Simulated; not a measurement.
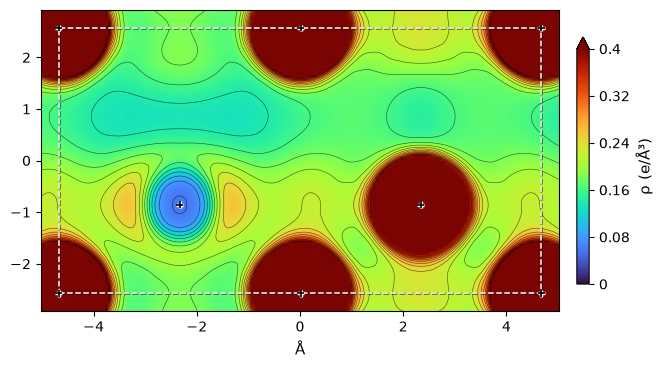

The valence charge density (pseudo) on a plane through atoms (crosses mark nuclei in the plane).

The calculation used Kohn-Sham DFT of a periodic cell, r2SCAN, built-in PAW.

Candidates:
A. Ti$_{3}$Al, a = 2.97 Å, b = 2.97 Å, c = 9.35 Å, α = 90.00°, β = 90.00°, γ = 120.00°. Space group P-6m2; a cell that goes back to a database of computed crystals (as listed there, or changed since), not necessarily the ambient phase; computed pressure about −5 GPa in this cell.
B. MgSi, a = 2.94 Å, b = 10.63 Å, c = 4.25 Å, α = 90.00°, β = 90.00°, γ = 90.00°. Space group Cmcm; a cell that goes back to a database of computed crystals (as listed there, or changed since), not necessarily the ambient phase; computed pressure about 3 GPa in this cell.

Which candidate gave the map?

Answer. Candidate A: Ti$_{3}$Al on the (110) plane of the conventional cell, which holds Ti and Al. Ti–Ti (2.89 Å): ρ at the midpoint is about 0.19 e/Å³. Ti–Al (2.90 Å): ρ at the midpoint is about 0.19 e/Å³.

Timing: of two timed runs behind this (r2SCAN single point; inputs of 4 atoms), the shorter took 13 s of wall time and the longer 20 s, on 2 threads of Intel Xeon at 2.5 GHz (Skylake/Cascade Lake). The hosts were shared, so the times are rough. The program was a development build.
